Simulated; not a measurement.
**CoO: single-point calculation (part 2 of 3)**

CoO (slab, 16 atoms in the cell); DFT PBE, scalar-relativistic, plane waves, PAW, spin-polarised; cutoff 420 eV, 11×8×1 k-mesh, Gaussian smearing of 0.1 eV, collinear spins. The structure derives from an entry of the Crystallography Open Database. It belongs to a series of runs on one base structure; here: (1 0 0) slab cut from the bulk.

Geometry of the input (Å; fractional positions):
```
3.0160  0.0000  0.0000
0.0000  4.2145  0.0000
0.0000  0.0000  25.5560
Co 0.5000  0.5000  0.2935
O  0.5000  0.0000  0.2935
Co 0.0000  0.0000  0.3525
O  0.0000  0.5000  0.3525
Co 0.5000  0.5000  0.4115
O  0.5000  0.0000  0.4115
Co 0.0000  0.0000  0.4705
O  0.0000  0.5000  0.4705
Co 0.5000  0.5000  0.5295
O  0.5000  0.0000  0.5295
Co 0.0000  0.0000  0.5885
O  0.0000  0.5000  0.5885
Co 0.5000  0.5000  0.6475
O  0.5000  0.0000  0.6475
Co 0.0000  0.0000  0.7065
O  0.0000  0.5000  0.7065
```

**Log, continued**
```
SCF iter   1: F=—  HF=-45534.847196 eV  |F-HF|=—  |Δ(HF+E_count)|=         —  Δρ=3.84e-6 (↑9.02e-7 ↓3.84e-6)  dr2=8.04e-8  dr2_m=8.49e-9  M=23.816 μB ∫|m|=23.968 μB  ethr=4.37e-11  p=0.000 e·Å  D=1.71e-7 V/Å  ΔV_dip=-0.00 eV  dr2_dipole=2.26e-9  V_vac-E_F(+/−)=4.36/4.36 eV  ⟨swp⟩=1.0  Hψ=29084  notcnv=0
efield: sawtooth ramp at fractional position 0.9800 (kept from the solve that this one continues, or follows in the run), width 0.0400; the density the first Hamiltonian is built on has a dipole p = 0.000 e·Å; the dipole correction subtracts the counter field D = 1.71e-7 V/Å, which shifts the + side's vacuum level by -0.00 eV against the − side's; the planar-averaged density in the ramp window peaks in size at 2.1e-5 e/Å³
preconditioner: auto → LDOS  [metal: Δε(μ)=0.004 eV  Ē_g=10.583 eV  σ=0.100 eV  W_gap=0.02  n_scr=76 (ndim 8)  ℏωp=22.6 eV  f_vac=0.490  D(μ)=26.97/eV (n_scr^D=320)]
spin=Collinear: LDOS preconditioning applied to the charge; magnetization (m = ρ↑ − ρ↓) channel mixes plain (no charge-response kernel on spin).
SCF iter   2: F=—  HF=-45534.847208 eV  |F-HF|=—  |Δ(HF+E_count)|=   1.22e-5  Δρ=4.37e-4 (↑1.26e-5 ↓4.37e-4)  dr2=2.32e-3  dr2_m=1.35e-4  M=23.816 μB ∫|m|=23.967 μB  β_m=0.30  ethr=4.37e-11  p=0.000 e·Å  D=5.03e-5 V/Å  ΔV_dip=-0.00 eV  dr2_dipole=5.81e-4  V_vac-E_F(+/−)=4.35/4.36 eV  ⟨swp⟩=1.4  Hψ=27249  notcnv=0
density mixer auto → msr1: a metal under ldos (density of states about μ 3.17 of a free-electron gas's, 76 screened modes)
SCF iter   3: F=—  HF=-45534.847199 eV  |F-HF|=—  |Δ(HF+E_count)|=   8.52e-6  Δρ=4.76e-4 (↑6.38e-5 ↓4.76e-4)  dr2=3.30e-3  dr2_m=1.27e-4  M=23.816 μB ∫|m|=23.968 μB  β_m=0.65  ethr=4.37e-11  p=0.000 e·Å  D=3.74e-5 V/Å  ΔV_dip=-0.00 eV  dr2_dipole=7.88e-4  V_vac-E_F(+/−)=4.35/4.36 eV  ⟨swp⟩=1.4  Hψ=22340  notcnv=0
SCF iter   4: F=—  HF=-45534.847152 eV  |F-HF|=—  |Δ(HF+E_count)|=   4.75e-5  Δρ=5.20e-4 (↑1.66e-4 ↓5.20e-4)  dr2=5.01e-3  dr2_m=9.52e-5  M=23.817 μB ∫|m|=23.968 μB  β_m=0.82  ethr=4.37e-11  p=0.000 e·Å  D=1.08e-5 V/Å  ΔV_dip=-0.00 eV  dr2_dipole=1.08e-3  V_vac-E_F(+/−)=4.35/4.36 eV  ⟨swp⟩=1.1  Hψ=23537  notcnv=0
WARN: an SCF from ferrimagnetic starting moments (2.73, 0.35, -2.73, 0.35, -2.73, 0.35, 2.73, 0.35, 2.73, 0.35, -2.73, 0.35, -2.73, 0.35, 2.73, 0.35 Bohr magnetons, atom by atom) was not made, by what the run has read of turns of its moments that order reads lower: the deck asks for what bars it, or types moments that do (magnetization.spin_polarized, in the input reference, names some of the keys), or the run goes by scf.lower_state_search: light, the default, which as a rule tries one only behind a close that has lost an order of both signs, or on which an open d or half-filled 4f shell of a PAW file has lost a moment that was set nearer to Hund's than to what is left; or, under a Hubbard U, one that names an f shell that the input leaves bare beside given moments, or a larger moment for a shell of low spin that is given one. standard, with a start from the atoms, tries one behind each close (in a relaxation, ahead of its steps or at their end). To set out from that order, type those moments (crystal.atoms[].spin; where shells were raised to Hund's moment, beside crystal.symmetry.detect: false) under scf.lower_state_search: light. The bands of the close that named these starting moments, or of the one ahead of a search that led to it (under cold or Methfessel-Paxton smearing those of the Gaussian ahead of it) read a cost of -1024.96 meV for the turn to them, carried on from a small turn (-1024.96 by the pairs of d shells alone)
SCF converged after 31 iterations
Magnetization: 23.8162 μB (103.9081 up, 80.0919 down)
Absolute magnetization: 23.9676 μB (∫|ρ↑−ρ↓|, with the PAW one-centre terms)
Spin contamination: 0.0633 ħ² per cell (⟨S²⟩ above its minimum at these occupations)
Per-site moments (μB) at R_I (Å): [(2.3261198830637326, 0.8692406063962499), (0.35198174490510126, 0.8692406063962499), (2.5865293000618994, 0.8692406063962499), (0.35360164527830945, 0.8692406063962499), (2.5052612363187046, 0.8692406063962499), (0.33900632474071796, 0.8692406063962499), (2.5035338237693154, 0.8692406063962499), (0.3334925528895046, 0.8692406063962499), (2.503560279699465, 0.8692406063962499), (0.3334929580481945, 0.8692406063962499), (2.50527768510144, 0.8692406063962499), (0.3390066517213983, 0.8692406063962499), (2.5865300434196423, 0.8692406063962499), (0.3536014258481687, 0.8692406063962499), (2.326122728400556, 0.8692406063962499), (0.3519815822234815, 0.8692406063962499)]
Free energy (F): -45534.847196 eV
Harris-Foulkes:  -45534.847196 eV  (|F-HF|=7.64e-8)
Internal energy: -45534.712345 eV  (E = F + TS)
E sigma→0 (E₀):  -45534.779770 eV
Entropy (-TS):   -0.134850 eV (-8.428 meV/atom)
Fermi energy:    4.277855 eV
Dipole field:    D = 0.000050 V/Å  (p = 0.000090 e·Å, saw-weighted, corrected)
Work function:   Φ+ = 4.3545 eV   Φ− = 4.3558 eV
Levels:          The Fermi level and band energies are counted from a zero that moves with the ramp; work functions are not
--- Per-component energies (eV) ---
  E_band       = -4194.415428
  E_kinetic    = 4931.404822
  E_local      = -316062.686718  (includes V_loc(G=0)·N_el)
  E_nonlocal   = 4110.588622
  E_hartree    = 154699.945374
  E_xc         = -1825.111002
  E_vxc        = -2344.948013  (∫ρ·V_xc dr)
  E_paw        = -13413.649972  (= ΣΔE_a)
  E_vpaw       = -4228.618346  (= ΣTr[D̂ρ^β])
  E_aug_tail   = 0.019485  (compensation charges beyond the density's cutoff)
  E_efield     = 0.000000  (sawtooth field / dipole correction)
  E_vefield    = 0.000000  (∫n·V_field dr)
  E_ewald      = 122024.777044
  E_smearing   = -0.134850  (= −TS)
  E_closure    = 0.000000  (closes the sum)
  Σ components = -45534.847196   (vs F -45534.847196, Δ=0.00e0)
--- Forces (eV/Å), atoms counted from 1 ---
  atom   1  Co     0.00000000     0.00000000     0.61465701
  atom   2  O      0.00000000     0.00000000     0.53173747
  atom   3  Co    -0.00000000     0.00000000    -1.14761491
  atom   4  O     -0.00000000     0.00000000    -0.31405742
  atom   5  Co     0.00000000     0.00000000     0.22441863
  atom   6  O      0.00000000     0.00000000     0.07621029
  atom   7  Co     0.00000000     0.00000000     0.00239850
  atom   8  O     -0.00000000     0.00000000    -0.04966944
  atom   9  Co    -0.00000000     0.00000000    -0.00242142
  atom  10  O      0.00000000     0.00000000     0.04967630
  atom  11  Co    -0.00000000     0.00000000    -0.22441994
  atom  12  O     -0.00000000     0.00000000    -0.07620722
  atom  13  Co     0.00000000     0.00000000     1.14762539
  atom  14  O      0.00000000     0.00000000     0.31405355
  atom  15  Co    -0.00000000     0.00000000    -0.61465381
  atom  16  O     -0.00000000     0.00000000    -0.53173514
  max |Σ_I F_I| component: 2.17e-6 eV/Å
--- Stress (GPa, compression-positive) ---
       -1.259452       0.000000      -0.000000
        0.000000      -6.129943       0.000000
       -0.000000       0.000000      -1.168218
  P = ⅓ Tr σ = -2.8525 GPa (-28.525 kbar)
--- Band table (eV; the first three rows and the last of 60) ---
  k-point 0 ↑: bands = ["-92.8183", "-92.8183", "-92.6271", "-92.6245", "-92.6191", "-92.6190", "-92.4228", "-92.4228", "-56.1794", "-56.1794", "-56.0731", "-56.0730", "-56.0428", "-56.0252", "-55.9963", "-55.9963", "-55.9903", "-55.9903", "-55.9746", "-55.9744", "-55.9237", "-55.9231", "-55.8901", "-55.8824", "-55.8029", "-55.8012", "-55.8011", "-55.7945", "-55.6415", "-55.6415", "-55.4823", "-55.4823", "-15.9500", "-15.6475", "-15.2481", "-14.9038", "-14.7430", "-14.7417", "-13.7466", "-13.7463", "-2.8112", "-2.7381", "-2.5539", "-2.2816", "-2.0926", "-1.8653", "-1.8591", "-1.5341", "-1.5054", "-1.3368", "-1.1387", "-1.0441", "-1.0275", "-0.7501", "-0.6393", "-0.5519", "-0.2583", "-0.1588", "0.3251", "0.4101", "0.4682", "0.5434", "0.9768", "0.9900", "1.0044", "1.1073", "1.1292", "1.2620", "1.2789", "1.2937", "1.3641", "1.3936", "1.4211", "1.5051", "1.5334", "1.5464", "1.5473", "1.6626", "1.6975", "1.7270", "1.7396", "1.8105", "1.8563", "1.8856", "2.0177", "2.0283", "2.0845", "2.0918", "2.1261", "2.1348", "2.1858", "2.2393", "2.2805", "2.2932", "2.3447", "2.3690", "2.4399", "2.4529", "2.5219", "2.8721", "3.3892", "3.6700", "4.0026", "4.1091", "4.6852", "4.8816", "6.3215", "7.7145", "8.3792", "8.8617", "9.2445", "10.0541", "10.4654", "10.7490", "11.5655", "11.6268", "12.4625", "13.0551", "13.2870", "14.1304", "14.1526", "14.1642", "14.2608", "14.3197", "14.6725", "14.8226"]
  k-point 1 ↑: bands = ["-92.8183", "-92.8183", "-92.6270", "-92.6246", "-92.6191", "-92.6190", "-92.4228", "-92.4228", "-56.1795", "-56.1795", "-56.0729", "-56.0729", "-56.0422", "-56.0258", "-55.9964", "-55.9964", "-55.9903", "-55.9903", "-55.9749", "-55.9748", "-55.9235", "-55.9230", "-55.8898", "-55.8826", "-55.8025", "-55.8013", "-55.8012", "-55.7948", "-55.6415", "-55.6415", "-55.4823", "-55.4823", "-15.8953", "-15.5996", "-15.2135", "-14.8926", "-14.7719", "-14.7545", "-13.7395", "-13.7388", "-2.9834", "-2.9176", "-2.6761", "-2.4377", "-2.2402", "-1.8823", "-1.8135", "-1.5552", "-1.5286", "-1.4411", "-1.1600", "-1.0872", "-1.0569", "-0.9537", "-0.7020", "-0.5763", "-0.4562", "-0.3101", "-0.0464", "0.0704", "0.2946", "0.3793", "0.5011", "0.7998", "0.9857", "1.1729", "1.2292", "1.2901", "1.3153", "1.3743", "1.4135", "1.4686", "1.4811", "1.5107", "1.5893", "1.6308", "1.6710", "1.7129", "1.7287", "1.7523", "1.8571", "1.8985", "1.9199", "1.9202", "2.1007", "2.1037", "2.1171", "2.1891", "2.1915", "2.2198", "2.3234", "2.3256", "2.3867", "2.4094", "2.5957", "2.6023", "2.6735", "2.7659", "2.8066", "2.9074", "3.4264", "3.6897", "4.0262", "4.1268", "5.0971", "5.2136", "6.5147", "7.7949", "8.5060", "8.9722", "9.2661", "10.0931", "10.5230", "10.6761", "11.5476", "11.5604", "12.1415", "12.6442", "12.9324", "13.5075", "13.8901", "14.0844", "14.3511", "14.5407", "14.7034", "14.8966"]
  k-point 2 ↑: bands = ["-92.8182", "-92.8182", "-92.6267", "-92.6248", "-92.6192", "-92.6191", "-92.4228", "-92.4228", "-56.1797", "-56.1797", "-56.0725", "-56.0725", "-56.0402", "-56.0277", "-55.9967", "-55.9967", "-55.9903", "-55.9903", "-55.9758", "-55.9757", "-55.9230", "-55.9226", "-55.8889", "-55.8834", "-55.8014", "-55.8013", "-55.8013", "-55.7955", "-55.6415", "-55.6415", "-55.4822", "-55.4822", "-15.7419", "-15.4673", "-15.1231", "-14.8988", "-14.8359", "-14.8013", "-13.7225", "-13.7209", "-3.3385", "-3.2912", "-2.9032", "-2.7583", "-2.5316", "-2.0591", "-1.7840", "-1.6285", "-1.6041", "-1.5835", "-1.3559", "-1.2676", "-1.2068", "-1.1276", "-1.0139", "-1.0022", "-0.6961", "-0.6265", "-0.6218", "-0.4304", "0.2075", "0.2361", "0.4087", "0.5697", "0.8935", "1.1909", "1.2605", "1.3044", "1.3361", "1.4452", "1.4851", "1.5562", "1.5586", "1.5643", "1.6635", "1.7148", "1.7300", "1.7826", "1.8137", "1.8537", "1.9237", "1.9733", "2.0277", "2.0885", "2.1994", "2.2041", "2.2431", "2.3038", "2.3342", "2.3399", "2.3956", "2.5387", "2.7186", "2.7760", "2.9084", "2.9873", "3.2176", "3.2264", "3.4507", "3.4823", "3.5250", "3.7327", "4.0883", "4.1694", "5.9928", "6.0134", "7.1428", "8.0757", "8.8611", "9.2844", "9.3046", "10.2515", "10.2813", "10.5525", "11.1015", "11.3352", "11.3711", "12.0666", "12.9197", "12.9276", "13.3937", "13.6065", "13.9665", "14.1632", "14.4642", "14.5138"]
  k-point 29 ↓: bands = ["-89.6225", "-89.6225", "-89.5620", "-89.5620", "-89.5345", "-89.5345", "-89.5261", "-89.5261", "-52.9924", "-52.9924", "-52.9713", "-52.9713", "-52.9502", "-52.9502", "-52.9431", "-52.9431", "-52.9308", "-52.9308", "-52.9301", "-52.9301", "-52.9085", "-52.9085", "-52.8917", "-52.8916", "-52.8885", "-52.8884", "-52.8615", "-52.8615", "-52.8517", "-52.8516", "-52.8376", "-52.8375", "-14.2116", "-14.2116", "-14.1448", "-14.1448", "-14.0928", "-14.0928", "-12.8032", "-12.8032", "-3.2058", "-3.2058", "-2.6909", "-2.6909", "-1.9776", "-1.9776", "-1.3864", "-1.3864", "-1.0045", "-1.0045", "-0.9078", "-0.9078", "-0.5601", "-0.5601", "-0.5471", "-0.5471", "-0.4464", "-0.4464", "-0.0150", "-0.0150", "0.3150", "0.3150", "0.8774", "0.8774", "3.8794", "3.8794", "3.9421", "3.9421", "4.0187", "4.0187", "4.0436", "4.0436", "4.1178", "4.1178", "4.1377", "4.1377", "4.1909", "4.1909", "4.2123", "4.2123", "4.3238", "4.3238", "4.3881", "4.3881", "4.4280", "4.4280", "4.6248", "4.6248", "4.7385", "4.7385", "5.4423", "5.4423", "5.8412", "5.8412", "5.9620", "5.9620", "6.2934", "6.2934", "6.5289", "6.5289", "6.7645", "6.7645", "6.9243", "6.9243", "9.2788", "9.2788", "10.5275", "10.5275", "11.2951", "11.2951", "12.0808", "12.0808", "13.2720", "13.2720", "13.5181", "13.5181", "13.7309", "13.7309", "14.0846", "14.0846", "14.1524", "14.1524", "14.3798", "14.3798", "14.6352", "14.6352"]
--- Löwdin populations: 16 sites ---
  site symbol       q [e]    m [muB]
     0     Co     15.9888     2.4708
     1      O      6.9176     0.4408
     2     Co     15.8599     2.6085
     3      O      6.9693     0.4567
     4     Co     15.9044     2.5487
     5      O      6.9780     0.4235
     6     Co     15.9040     2.5469
     7      O      6.9756     0.4200
     8     Co     15.9040     2.5469
     9      O      6.9756     0.4200
    10     Co     15.9044     2.5487
    11      O      6.9780     0.4235
    12     Co     15.8599     2.6085
    13      O      6.9693     0.4567
    14     Co     15.9888     2.4708
    15      O      6.9176     0.4408
  spilling = 0.005462 (of n_electrons = 184.000000)
```

**File populations.tsv**
```
# site	symbol	l	j	q_up	q_dn
# orbitals = lowdin
# n_electrons = 184.000000
# spilling = 0.005462
0	Co	0_3S	-	0.997832	0.997880
0	Co	0_4S	-	0.279155	0.220503
0	Co	1_3P	-	2.999248	2.998621
0	Co	2_3D	-	4.953541	2.541989
1	O	0_2S	-	0.946980	0.925640
1	O	1_2P	-	2.732186	2.312746
2	Co	0_3S	-	0.996384	0.996517
2	Co	0_4S	-	0.257065	0.243479
2	Co	1_3P	-	2.999281	2.998782
2	Co	2_3D	-	4.981479	2.386937
3	O	0_2S	-	0.946255	0.900179
3	O	1_2P	-	2.766712	2.356127
4	Co	0_3S	-	0.996323	0.996434
4	Co	0_4S	-	0.251784	0.232603
4	Co	1_3P	-	2.999234	2.998647
4	Co	2_3D	-	4.979185	2.450180
5	O	0_2S	-	0.941986	0.900360
5	O	1_2P	-	2.758768	2.376882
6	Co	0_3S	-	0.996288	0.996416
6	Co	0_4S	-	0.252488	0.232622
6	Co	1_3P	-	2.999234	2.998675
6	Co	2_3D	-	4.977470	2.450855
7	O	0_2S	-	0.941806	0.898750
7	O	1_2P	-	2.755976	2.379038
8	Co	0_3S	-	0.996288	0.996416
8	Co	0_4S	-	0.252489	0.232622
8	Co	1_3P	-	2.999234	2.998675
8	Co	2_3D	-	4.977469	2.450824
9	O	0_2S	-	0.941806	0.898750
9	O	1_2P	-	2.755976	2.379038
10	Co	0_3S	-	0.996323	0.996434
10	Co	0_4S	-	0.251784	0.232604
10	Co	1_3P	-	2.999234	2.998647
10	Co	2_3D	-	4.979185	2.450162
11	O	0_2S	-	0.941986	0.900360
11	O	1_2P	-	2.758767	2.376881
12	Co	0_3S	-	0.996384	0.996517
12	Co	0_4S	-	0.257065	0.243479
12	Co	1_3P	-	2.999281	2.998782
12	Co	2_3D	-	4.981479	2.386935
13	O	0_2S	-	0.946255	0.900179
13	O	1_2P	-	2.766711	2.356127
14	Co	0_3S	-	0.997832	0.997880
14	Co	0_4S	-	0.279155	0.220503
14	Co	1_3P	-	2.999248	2.998621
14	Co	2_3D	-	4.953541	2.541985
15	O	0_2S	-	0.946980	0.925640
15	O	1_2P	-	2.732185	2.312745
```

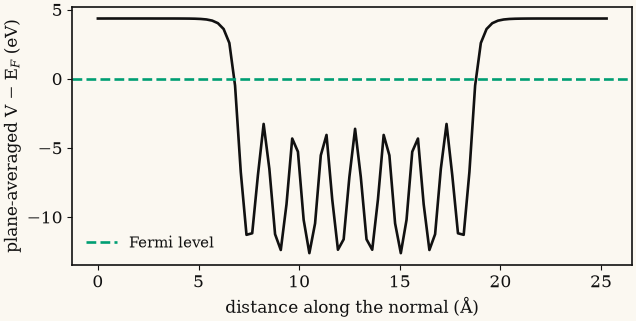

**Figure 1.** Plane average of the electrostatic potential energy of an electron across the cell, from the Fermi level. The vacuum level lies 4.35 eV above the Fermi level.

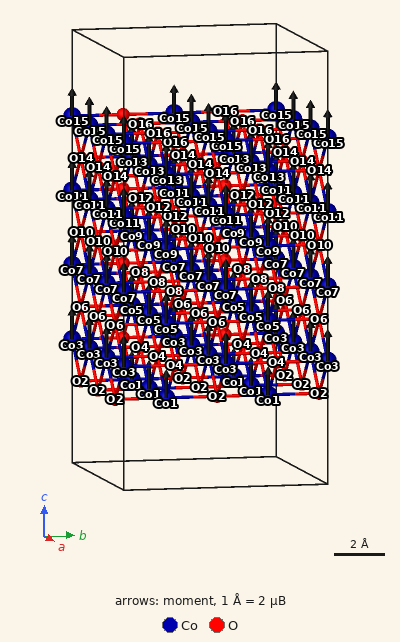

**Figure 2.** Magnetic moments of the sites as black arrows (ball-and-stick view of the 3 × 2 repeat of the cell, with the vacuum cut short, seen slightly off an axis; atoms are numbered from 1 in the order of the input); small moments hardly show. The run is collinear, so the axis drawn is arbitrary. Site moments: Co3, Co13 (2.59 μB); Co5, Co7, Co9, Co11 (2.51 μB); Co1, Co15 (2.33 μB); O2, O4, O14, O16 (0.35 μB); O6, O12 (0.34 μB); O8, O10 (0.33 μB). They are counted near the atoms and needn't add up to the moment of the cell.

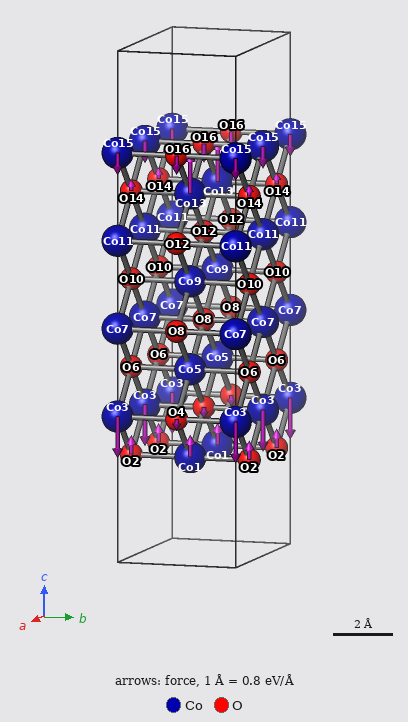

**Figure 3.** Forces on the atoms as pink arrows (ball-and-stick view of the 2 × 1 repeat of the cell, with the vacuum cut short, seen slightly off an axis; atoms are numbered from 1 in the order of the input); the smallest are left out. The largest act on Co3, Co13 (1.15 eV/Å); Co1, Co15 (0.61 eV/Å); O2, O16 (0.53 eV/Å). The geometry is not a stationary point of this energy.

The PBE single point behind this (16 atoms in its input) took 3.6 min on 2 threads of AMD EPYC 9R45 (Zen 5), with a peak memory of 1.9 GiB. Command: `dft run input.yaml --threads 2 --pin off --max-ram 5120MiB --backend cpu --events-out ev --progress --plain --runs-dir out`. The host was shared, so the time is rough. The program was a development build.
